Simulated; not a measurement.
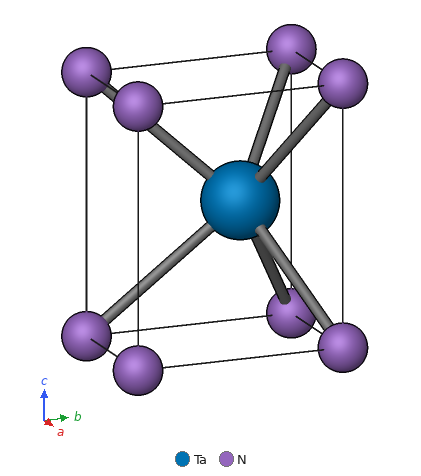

The figure gives a ball-and-stick picture of the atoms, viewed slightly off an axis. The conventional unit cell is outlined; an atom on or near a face, edge or corner is repeated at each equivalent position.

Cell dimensions are a = 2.92 Å, b = 2.92 Å, c = 2.87 Å, α = 90.00°, β = 90.00°, γ = 120.00°.

A stick is drawn for N–Ta up to 2.79 Å, Ta–Ta up to 3.13 Å (cut-off distances).

> Read off the composition.

TaN. The cell holds 1 Ta, 1 N, counting shared atoms by their share.

> Identify the space group.

P-6m2 (No. 187), with Ta on 1d and N on 1a.

> Name the structure type.

Tungsten carbide (WC) type.

> What kind of network do the bonds form?

The bonds build a three-dimensional framework.

It derives from a structure as deposited in the Crystallography Open Database. The cell was then strained or its atoms displaced on purpose. It was run through an electronic-structure code as a DFT input.

Time and hardware: the PBEsol phonon run behind this took 77 s on one thread of Arm Neoverse V2, with a peak memory of 0.84 GiB. The host was shared, so the time is rough. The program was a development build.
